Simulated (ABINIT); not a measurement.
Band-structure run of AlN (part 2 of 4)

AlN (P6₃mc, 4 atoms in the cell); Kohn-Sham DFT of a periodic cell, PBEsol, JTH PAW PBE v2.0, no spin polarisation (ABINIT 10.8.3); cutoff 680.28 eV, 10×10×6 k-mesh, fermi-dirac of 0.05 eV. The structure derives from an entry of the Crystallography Open Database.

Geometry of the input (Å; fractional positions):
```
3.1130  0.0000  0.0000
-1.5565  2.6959  0.0000
0.0000  0.0000  4.9810
Al 0.6667  0.3333  0.5000
Al 0.3333  0.6667  0.0000
N  0.6667  0.3333  0.8800
N  0.3333  0.6667  0.3800
```

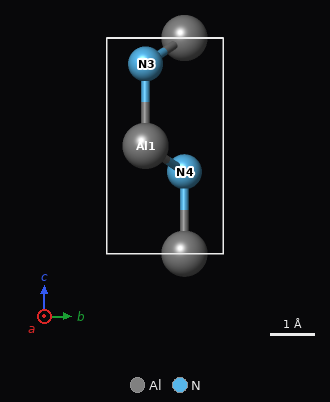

The structure as given in the input (ball-and-stick view of the cell of the calculation, along the a axis; atoms are numbered from 1 in the order of the input).

**Output, continued**
```
--- !EnergyTerms
iteration_state     : {dtset: 1, }
comment             : Components of total free energy in Hartree
kinetic             :  1.39613828181448E+01
hartree             :  5.65382946688073E+00
xc                  : -7.66081256988010E+00
Ewald energy        : -2.17432241270718E+01
psp_core            : -6.33913333006786E-02
local_psp           : -1.81810297250134E+01
PAW spherical_terms :  3.63074649023843E+00
internal            : -2.44024989800020E+01
'-kT*entropy'       :  1.25327081198538E-15
total_energy        : -2.44024989800020E+01
total_energy_eV     : -6.64025825111992E+02
...

--- !EnergyTermsDC
iteration_state     : {dtset: 1, }
comment             : '"Double-counting" decomposition of free energy'
band_energy         :  1.11511910854518E+00
Ewald energy        : -2.17432241270718E+01
psp_core            : -6.33913333006786E-02
xc_dc               : -4.52405099498619E+00
PAW spherical_terms :  8.13054350877794E-01
internal            : -2.44024929959357E+01
'-kT*entropy'       :  1.25327081198538E-15
total_energy_dc     : -2.44024929959357E+01
total_energy_dc_eV  : -6.64025662277253E+02
...

--- !EnergyTermsWithPAWCore
iteration_state     : {dtset: 1, }
comment             : 'Components of total free energy, including PAW core contributions'
Total energy        : -5.94020525106836E+02
Total energy DC     : -5.94020519122770E+02
Total energy (eV)   : -1.61641219467226E+04
Total energy DC (eV): -1.61641217838878E+04
...

 Cartesian components of stress tensor (hartree/bohr^3)
  sigma(1 1)= -2.33232175E-05  sigma(3 2)=  0.00000000E+00
  sigma(2 2)= -2.33232175E-05  sigma(3 1)=  0.00000000E+00
  sigma(3 3)= -7.40982914E-05  sigma(2 1)=  0.00000000E+00

-Cartesian components of stress tensor (GPa)         [Pressure=  1.1841E+00 GPa]
- sigma(1 1)= -6.86192749E-01  sigma(3 2)=  0.00000000E+00
- sigma(2 2)= -6.86192749E-01  sigma(3 1)=  0.00000000E+00
- sigma(3 3)= -2.18004700E+00  sigma(2 1)=  0.00000000E+00

================================================================================
== DATASET  2 ==================================================================

--- !DatasetInfo
iteration_state: {dtset: 2, }
dimensions: {natom: 4, nkpt: 56, mband: 16, nsppol: 1, nspinor: 1, nspden: 1, mpw: 1713, }
cutoff_energies: {ecut:  25.0, pawecutdg:  47.0, }
electrons: {nelect:   1.60000000E+01, charge:   0.00000000E+00, occopt:   3.00000000E+00, tsmear:   1.83746611E-03, }
meta: {optdriver: 0, ionmov: 0, optcell: 0, iscf: -2, paral_kgb: 0, }
...

 mkfilename : getden/=0, take file _DEN from output of DATASET   1.

 Real(R)+Recip(G) space primitive vectors, cartesian coordinates (Bohr,Bohr^-1):
 R(1)=  5.8827174  0.0000000  0.0000000  G(1)=  0.1699895  0.0981435  0.0000000
 R(2)= -2.9413587  5.0945827  0.0000000  G(2)=  0.0000000  0.1962869  0.0000000
 R(3)=  0.0000000  0.0000000  9.4127258  G(3)=  0.0000000  0.0000000  0.1062392
 Unit cell volume ucvol=  2.8209931E+02 bohr^3
 Angles (23,13,12)=  9.00000000E+01  9.00000000E+01  1.20000000E+02 degrees

 Coarse grid specifications (used for wave-functions):

 getcut: wavevector=  0.0000  0.0000  0.0000  ngfft=  30  30  45
         ecut(hartree)=     25.000   => boxcut(ratio)=   2.07684

 Fine grid specifications (used for densities):

 getcut: wavevector=  0.0000  0.0000  0.0000  ngfft=  40  40  60
         ecut(hartree)=     47.000   => boxcut(ratio)=   2.06548
--------------------------------------------------------------------------------

================================================================================
 Non-SCF case, kpt    1 (  0.00000  0.00000  0.00000), residuals and eigenvalues=
  4.44E-13  3.59E-13  3.97E-13  5.29E-13  3.99E-13  4.82E-13  1.19E-13  4.13E-13
  1.27E-13  4.41E-13  4.09E-13  8.66E-13  9.21E-13  3.03E-13  7.89E-13  1.84E-11
 -2.9465E-01 -2.1416E-01  3.9819E-02  2.3167E-01  2.3167E-01  2.5596E-01
  2.5596E-01  2.6257E-01  4.1382E-01  5.0290E-01  6.4812E-01  6.6781E-01
  6.6781E-01  7.4067E-01  7.4164E-01  7.4164E-01
 Non-SCF case, kpt    2 (  0.05556  0.00000  0.00000), residuals and eigenvalues=
  1.98E-13  4.23E-13  9.37E-14  1.05E-13  2.91E-13  1.75E-13  6.04E-13  5.43E-13
  1.94E-13  2.11E-13  5.73E-13  5.65E-13  8.53E-13  5.05E-13  6.29E-12  2.62E-12
 -2.9318E-01 -2.1332E-01  4.1557E-02  2.2457E-01  2.2962E-01  2.4855E-01
  2.5580E-01  2.6200E-01  4.2126E-01  5.0931E-01  6.4202E-01  6.5658E-01
  6.7206E-01  7.3598E-01  7.4304E-01  7.4340E-01
 Non-SCF case, kpt    3 (  0.11111  0.00000  0.00000), residuals and eigenvalues=
  3.18E-13  7.86E-13  3.20E-13  1.14E-13  1.56E-13  4.94E-13  1.82E-13  1.42E-13
  2.40E-13  2.57E-13  3.93E-13  7.66E-13  2.94E-13  6.28E-13  6.05E-10  2.85E-08
 -2.8883E-01 -2.1089E-01  4.6730E-02  2.0527E-01  2.2423E-01  2.3054E-01
  2.5495E-01  2.5995E-01  4.3940E-01  5.2545E-01  6.2389E-01  6.3360E-01
  6.8435E-01  7.2358E-01  7.3629E-01  7.4174E-01
 Non-SCF case, kpt    4 (  0.16667  0.00000  0.00000), residuals and eigenvalues=
  3.06E-13  3.04E-13  6.79E-13  2.53E-13  8.54E-14  6.81E-13  2.37E-13  3.28E-13
  8.59E-13  4.44E-13  2.75E-13  4.10E-13  4.40E-13  1.84E-13  5.46E-13  8.22E-11
 -2.8177E-01 -2.0717E-01  5.5221E-02  1.7855E-01  2.0787E-01  2.1693E-01
  2.5301E-01  2.5616E-01  4.6108E-01  5.4197E-01  5.9534E-01  6.1732E-01
  7.0237E-01  7.1257E-01  7.1294E-01  7.2843E-01
 Non-SCF case, kpt    5 (  0.22222  0.00000  0.00000), residuals and eigenvalues=
  4.60E-13  1.92E-13  1.14E-13  3.67E-13  1.39E-13  1.65E-13  7.56E-13  1.30E-13
  5.27E-13  1.12E-13  9.67E-13  8.34E-13  1.99E-13  6.52E-13  4.17E-12  2.17E-09
 -2.7230E-01 -2.0270E-01  6.6808E-02  1.4927E-01  1.8393E-01  2.0899E-01
  2.5009E-01  2.5017E-01  4.8011E-01  5.4391E-01  5.6585E-01  6.2020E-01
  6.9173E-01  7.0397E-01  7.0609E-01  7.3386E-01
 Non-SCF case, kpt    6 (  0.27778  0.00000  0.00000), residuals and eigenvalues=
  3.14E-13  1.66E-13  4.14E-13  3.72E-13  4.58E-13  1.61E-13  1.08E-13  5.74E-13
  9.98E-13  6.94E-13  8.07E-13  2.08E-13  4.49E-13  5.41E-13  4.12E-11  6.47E-08
 -2.6092E-01 -1.9824E-01  8.1115E-02  1.2096E-01  1.6079E-01  2.0139E-01
  2.4152E-01  2.4667E-01  4.8972E-01  5.2702E-01  5.5016E-01  6.3411E-01
  6.8212E-01  6.8902E-01  7.0304E-01  7.6053E-01
 Non-SCF case, kpt    7 (  0.33333  0.00000  0.00000), residuals and eigenvalues=
  7.89E-13  1.29E-13  2.19E-13  4.68E-13  2.41E-13  6.09E-14  1.36E-13  5.20E-13
  1.92E-13  2.01E-13  3.46E-13  2.66E-13  3.96E-13  1.46E-13  8.74E-13  2.99E-07
 -2.4840E-01 -1.9480E-01  9.5850E-02  9.7828E-02  1.4018E-01  1.9484E-01
  2.3002E-01  2.4331E-01  4.8690E-01  5.0411E-01  5.5126E-01  6.3805E-01
  6.7599E-01  6.9169E-01  7.0373E-01  7.8738E-01
 Non-SCF case, kpt    8 (  0.38889  0.00000  0.00000), residuals and eigenvalues=
  9.26E-13  2.40E-13  9.98E-13  2.46E-13  2.46E-13  7.96E-13  5.49E-13  2.20E-13
  1.42E-13  9.62E-13  3.16E-13  4.15E-13  2.80E-13  5.84E-13  7.93E-13  8.02E-06
 -2.3596E-01 -1.9336E-01  7.6892E-02  1.1462E-01  1.2398E-01  1.8985E-01
  2.1625E-01  2.4054E-01  4.7920E-01  4.8606E-01  5.5597E-01  6.3674E-01
  6.6639E-01  7.0224E-01  7.1345E-01  8.0921E-01
 Non-SCF case, kpt    9 (  0.44444  0.00000  0.00000), residuals and eigenvalues=
  2.69E-13  1.82E-13  2.17E-13  5.96E-13  7.39E-14  7.48E-13  8.52E-14  6.26E-13
  4.06E-13  9.91E-13  2.72E-13  2.46E-13  3.27E-13  5.68E-13  6.64E-13  3.83E-05
 -2.2564E-01 -1.9415E-01  6.4751E-02  1.1254E-01  1.3096E-01  1.8672E-01
  2.0266E-01  2.3872E-01  4.7307E-01  4.7495E-01  5.5870E-01  6.3673E-01
  6.6055E-01  7.0593E-01  7.2588E-01  8.1799E-01
 Non-SCF case, kpt   10 (  0.50000  0.00000  0.00000), residuals and eigenvalues=
  2.38E-13  3.14E-13  2.02E-13  2.01E-13  1.32E-13  5.07E-13  9.22E-14  3.57E-13
  7.67E-13  4.68E-13  7.45E-13  2.85E-13  5.81E-13  6.00E-13  2.71E-12  7.65E-08
 -2.2119E-01 -1.9520E-01  6.0611E-02  1.0884E-01  1.3827E-01  1.8566E-01
  1.9596E-01  2.3809E-01  4.7088E-01  4.7119E-01  5.5942E-01  6.3708E-01
  6.5859E-01  7.0742E-01  7.3037E-01  8.1527E-01
 Non-SCF case, kpt   11 (  0.46667  0.06667  0.00000), residuals and eigenvalues=
  6.01E-13  3.93E-13  1.63E-13  4.59E-13  1.54E-13  3.62E-13  6.51E-13  6.62E-13
  7.25E-13  3.04E-13  1.33E-13  3.22E-13  1.21E-13  5.19E-13  3.42E-11  5.53E-07
 -2.2017E-01 -1.9508E-01  6.2192E-02  1.1014E-01  1.3981E-01  1.7875E-01
  1.9560E-01  2.3201E-01  4.6984E-01  4.8059E-01  5.6384E-01  6.3573E-01
  6.5626E-01  7.0659E-01  7.3149E-01  8.2178E-01
 Non-SCF case, kpt   12 (  0.43333  0.13333  0.00000), residuals and eigenvalues=
  1.52E-13  2.64E-13  9.57E-14  2.18E-13  1.90E-13  1.02E-13  3.45E-13  9.26E-14
  1.07E-13  4.45E-13  2.65E-13  2.41E-13  2.24E-13  6.59E-13  1.53E-11  5.80E-07
 -2.1723E-01 -1.9492E-01  6.6761E-02  1.1382E-01  1.4436E-01  1.6158E-01
  1.9415E-01  2.1637E-01  4.6419E-01  5.0537E-01  5.7651E-01  6.3185E-01
  6.5409E-01  7.0417E-01  7.3350E-01  8.0719E-01
 Non-SCF case, kpt   13 (  0.40000  0.20000  0.00000), residuals and eigenvalues=
  1.81E-13  3.23E-13  1.92E-13  6.78E-13  3.99E-13  3.38E-13  4.88E-13  6.67E-13
  8.51E-14  3.42E-13  3.49E-13  3.46E-13  1.54E-13  2.89E-13  3.76E-11  4.29E-09
 -2.1269E-01 -1.9530E-01  7.3620E-02  1.1909E-01  1.4137E-01  1.5183E-01
  1.9030E-01  1.9715E-01  4.5455E-01  5.3527E-01  5.9285E-01  6.2616E-01
  6.5876E-01  7.0020E-01  7.3532E-01  7.9240E-01
 Non-SCF case, kpt   14 (  0.36667  0.26667  0.00000), residuals and eigenvalues=
  1.92E-13  2.41E-13  2.04E-13  3.21E-13  2.84E-13  4.10E-13  1.48E-13  3.22E-13
  6.84E-14  7.57E-13  8.08E-13  3.97E-13  3.65E-13  3.24E-13  2.50E-12  2.52E-08
 -2.0709E-01 -1.9708E-01  8.0654E-02  1.2361E-01  1.2582E-01  1.6178E-01
  1.7877E-01  1.8498E-01  4.4552E-01  5.5832E-01  6.0624E-01  6.2024E-01
  6.7091E-01  6.9400E-01  7.3746E-01  7.8653E-01
 Non-SCF case, kpt   15 (  0.33333  0.33333  0.00000), residuals and eigenvalues=
  2.80E-13  1.24E-13  3.95E-13  6.19E-13  2.09E-13  2.63E-13  4.38E-13  3.38E-13
  7.63E-13  4.36E-13  4.28E-13  3.08E-13  7.15E-13  9.80E-13  4.96E-10  5.85E-13
 -2.0125E-01 -2.0125E-01  8.3417E-02  1.2276E-01  1.2276E-01  1.7225E-01
  1.7387E-01  1.7387E-01  4.4180E-01  5.6586E-01  6.1471E-01  6.1471E-01
  6.8416E-01  6.8416E-01  7.3951E-01  7.9712E-01
 Non-SCF case, kpt   16 (  0.30303  0.30303  0.00000), residuals and eigenvalues=
  1.55E-13  4.69E-13  2.44E-13  9.04E-13  2.85E-13  1.05E-13  2.24E-13  1.44E-13
  1.92E-13  6.68E-13  2.86E-13  5.08E-13  3.31E-13  7.18E-13  1.40E-12  1.97E-07
 -2.0771E-01 -1.9656E-01  8.3139E-02  1.1709E-01  1.3141E-01  1.6029E-01
  1.7697E-01  1.8621E-01  4.4522E-01  5.6187E-01  6.0734E-01  6.1882E-01
  6.7320E-01  6.9287E-01  7.3401E-01  7.8763E-01
 Non-SCF case, kpt   17 (  0.27273  0.27273  0.00000), residuals and eigenvalues=
  2.62E-13  3.57E-13  1.13E-13  1.57E-13  3.35E-13  9.34E-13  2.98E-13  1.07E-13
  6.28E-13  7.08E-13  1.53E-13  2.41E-13  8.24E-13  2.75E-13  3.97E-13  8.78E-08
 -2.1672E-01 -1.9325E-01  8.5963E-02  1.1231E-01  1.4416E-01  1.4535E-01
  1.8729E-01  1.9923E-01  4.5542E-01  5.5363E-01  5.9653E-01  6.1986E-01
  6.6332E-01  6.9914E-01  7.1792E-01  7.9169E-01
 Non-SCF case, kpt   18 (  0.24242  0.24242  0.00000), residuals and eigenvalues=
  4.03E-13  2.53E-13  3.87E-13  6.17E-14  1.89E-13  1.09E-13  5.79E-13  9.23E-13
  1.23E-13  1.34E-13  3.45E-13  6.85E-13  8.59E-13  8.71E-13  3.32E-12  1.85E-08
 -2.2778E-01 -1.9190E-01  9.4270E-02  1.1211E-01  1.2669E-01  1.6134E-01
  1.9978E-01  2.1228E-01  4.7173E-01  5.4415E-01  5.8413E-01  6.1788E-01
  6.5685E-01  6.9760E-01  7.0743E-01  7.9785E-01
 Non-SCF case, kpt   19 (  0.21212  0.21212  0.00000), residuals and eigenvalues=
  2.46E-13  2.27E-13  7.92E-14  9.68E-14  6.78E-13  8.08E-14  2.86E-13  1.28E-13
  1.43E-13  3.50E-13  2.82E-13  9.47E-13  9.63E-13  6.14E-13  7.36E-12  1.32E-06
 -2.3999E-01 -1.9270E-01  1.0813E-01  1.0878E-01  1.1819E-01  1.7770E-01
  2.1265E-01  2.2464E-01  4.9308E-01  5.3329E-01  5.7398E-01  6.1212E-01
  6.5515E-01  6.8527E-01  7.1258E-01  7.9707E-01
 Non-SCF case, kpt   20 (  0.18182  0.18182  0.00000), residuals and eigenvalues=
  3.63E-13  9.66E-13  9.82E-13  2.07E-13  1.63E-13  2.19E-13  1.36E-13  1.30E-13
  9.99E-13  1.67E-13  2.70E-13  4.62E-13  2.37E-13  4.69E-13  8.63E-10  3.29E-06
 -2.5241E-01 -1.9537E-01  9.2111E-02  1.2680E-01  1.2983E-01  1.9323E-01
  2.2476E-01  2.3564E-01  5.1817E-01  5.1899E-01  5.7069E-01  6.0128E-01
  6.5896E-01  6.8116E-01  7.1801E-01  7.8453E-01
 Non-SCF case, kpt   21 (  0.15152  0.15152  0.00000), residuals and eigenvalues=
  4.85E-13  3.92E-13  3.90E-13  8.28E-14  8.16E-13  8.26E-13  4.98E-13  1.10E-13
  4.37E-13  3.97E-13  1.41E-13  8.64E-13  5.74E-13  8.98E-13  1.67E-09  1.13E-06
 -2.6416E-01 -1.9929E-01  7.6977E-02  1.4665E-01  1.4919E-01  2.0699E-01
  2.3532E-01  2.4480E-01  5.0084E-01  5.4528E-01  5.7628E-01  5.8597E-01
  6.6862E-01  6.8686E-01  7.2223E-01  7.6241E-01
 Non-SCF case, kpt   22 (  0.12121  0.12121  0.00000), residuals and eigenvalues=
  7.34E-13  3.22E-13  4.04E-13  1.40E-13  1.23E-13  5.17E-13  2.97E-13  9.73E-13
  9.92E-14  3.21E-13  5.05E-13  6.67E-13  7.32E-13  7.14E-13  4.39E-10  5.70E-07
 -2.7457E-01 -2.0368E-01  6.4008E-02  1.6706E-01  1.7394E-01  2.1844E-01
  2.4383E-01  2.5189E-01  4.8013E-01  5.6135E-01  5.7932E-01  5.9011E-01
  6.8393E-01  6.9985E-01  7.2034E-01  7.4336E-01
 Non-SCF case, kpt   23 (  0.09091  0.09091  0.00000), residuals and eigenvalues=
  6.08E-13  3.43E-13  5.96E-13  1.99E-13  4.57E-13  5.13E-13  2.10E-13  2.59E-13
  9.63E-13  2.49E-13  7.35E-13  8.18E-13  7.95E-13  2.78E-13  4.78E-11  2.72E-07
 -2.8312E-01 -2.0786E-01  5.3593E-02  1.8903E-01  1.9904E-01  2.2771E-01
  2.5006E-01  2.5696E-01  4.5827E-01  5.4338E-01  6.0396E-01  6.1060E-01
  7.0069E-01  7.0397E-01  7.1702E-01  7.4699E-01
 Non-SCF case, kpt   24 (  0.06061  0.06061  0.00000), residuals and eigenvalues=
  4.62E-13  2.73E-13  4.61E-13  2.41E-13  3.07E-13  3.48E-13  1.55E-13  7.33E-13
  6.13E-13  4.65E-13  5.60E-13  7.63E-13  9.27E-13  9.67E-13  4.67E-11  1.43E-07
 -2.8945E-01 -2.1123E-01  4.5992E-02  2.0977E-01  2.1998E-01  2.3692E-01
  2.5397E-01  2.6026E-01  4.3719E-01  5.2371E-01  6.2704E-01  6.3501E-01
  6.8302E-01  7.2596E-01  7.2884E-01  7.5571E-01
 Non-SCF case, kpt   25 (  0.03030  0.03030  0.00000), residuals and eigenvalues=
  5.59E-13  3.04E-13  1.28E-13  9.11E-14  2.26E-13  4.02E-13  5.09E-13  3.55E-13
  1.63E-13  7.28E-13  9.57E-13  9.40E-13  6.95E-13  5.50E-13  5.09E-13  1.25E-11
 -2.9334E-01 -2.1341E-01  4.1370E-02  2.2551E-01  2.2957E-01  2.4949E-01
  2.5570E-01  2.6206E-01  4.2051E-01  5.0865E-01  6.4267E-01  6.5764E-01
```

Time and hardware: the PBEsol band structure behind this (4 atoms in its input) took 67 s (wall time) on one thread of Arm Neoverse V1. The command was `abinit run.abi > log 2>&1`. The host was shared with other jobs, which can slow a run.
